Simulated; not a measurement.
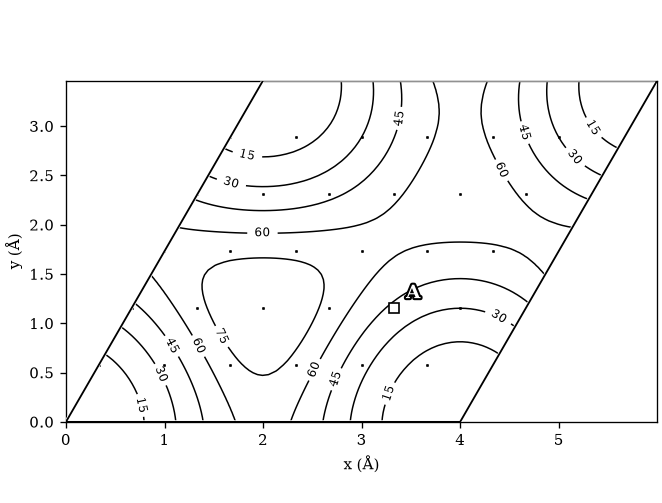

InGaP2 (R3m, No. 160; 12 atoms in the cell). Gamma surface: rigid slide across a plane, one fault a cell; the plane is (0 0 −1) of the conventional cell, and the faces at the cut hold In and P. Places are given modulo a cell vector. The map is drawn in real space over the plane of the slide. Nothing is relaxed (rigid halves, spacing across the cut fixed). The grid has 6 × 6 points; 10 points were computed and 26 follow by symmetry. All energies are given in meV/Å² relative to the lowest grid point. These are results of DFT PBEsol, scalar-relativistic, plane waves, PAW, not measurements. Settings: cutoff 420 eV, k-mesh 8×8×2 in the order of the run's cell vectors, gaussian smearing 0.05 eV, no spin polarisation.

The picture shows contour lines labelled in meV/Å², dots at the grid points, the outline of one cell of the plane, the point A. Between grid points the surface is interpolated.

Which way does the force act at A, and how strong is it?

A, at (4/6, 2/6) of the cell vectors, is not a stationary point. The computed force is 0.76 eV/Å in the plane, pointing down and right in the picture (components 0.47 and −0.60 eV/Å, for the cell of 13.85 Å², or 55 meV/Å² for each Å).

PAW datasets: the set soft_1.

Timing: the run behind this (12 atoms in its input) took 17 min (wall time) on 2 threads of Arm Neoverse N1. Command: `dft run input.yaml --threads 2 --pin off --max-ram 4096MiB --backend cpu --events-out ev --progress --plain --runs-dir out`. The host was shared, and the program was a development build.
